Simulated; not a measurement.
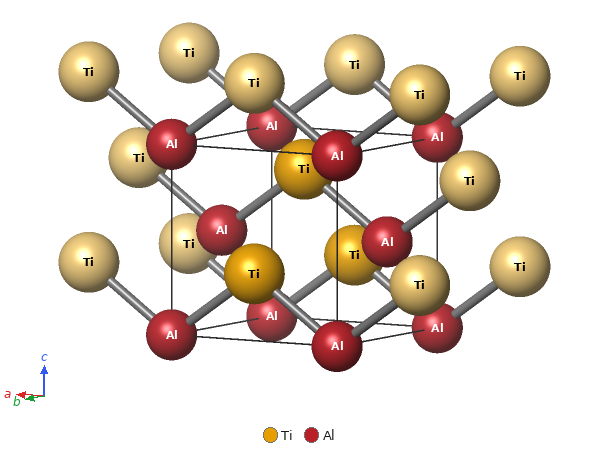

The image is a ball-and-stick drawing of a crystal, viewed from a general direction. Lines trace the edges of the conventional unit cell. Bonded neighbours in the next cells are drawn too, in fainter colours.

TiAl, space group Amm2 (No. 38), a = 4.06 Å, b = 4.01 Å, c = 4.01 Å, α = 90.00°, β = 90.00°, γ = 90.00°.

Method used: DFT PBEsol, scalar-relativistic, plane waves, PAW. It ran with wavefunction cutoff 420 eV, k-points about 0.14 Å⁻¹ apart, Gaussian smearing of 0.15 eV, no spin polarisation.

What is the band gap, if any?

No gap: in this calculation bands cross the Fermi level.

What pressure does the calculation give for this cell?

The computed pressure is 4.5 GPa (compressed: it would expand). The stress isn't hydrostatic: its largest component is 16.4 GPa in size.

Starting structure: a structure as deposited in the Crystallography Open Database. The cell was then strained or its atoms displaced on purpose. A calculation with the program used it as input.

At this level of theory the run's own cell isn't at rest (compressed, at 5 GPa and force components up to 2.0 eV/Å), so its distances can differ from those at equilibrium, the more so the softer the solid.

Cost: the PBEsol single point behind this (2 atoms in its input) needed 9.7 s of wall time on one thread of Intel Xeon Platinum 8488C (Sapphire Rapids), with a peak memory of 0.58 GiB. Launch command: `dft run input.yaml --threads 1 --pin off --max-ram 2560MiB --backend cpu --events-out ev --progress --plain --runs-dir out`. The host was shared, so the time is rough. The program was a development build.
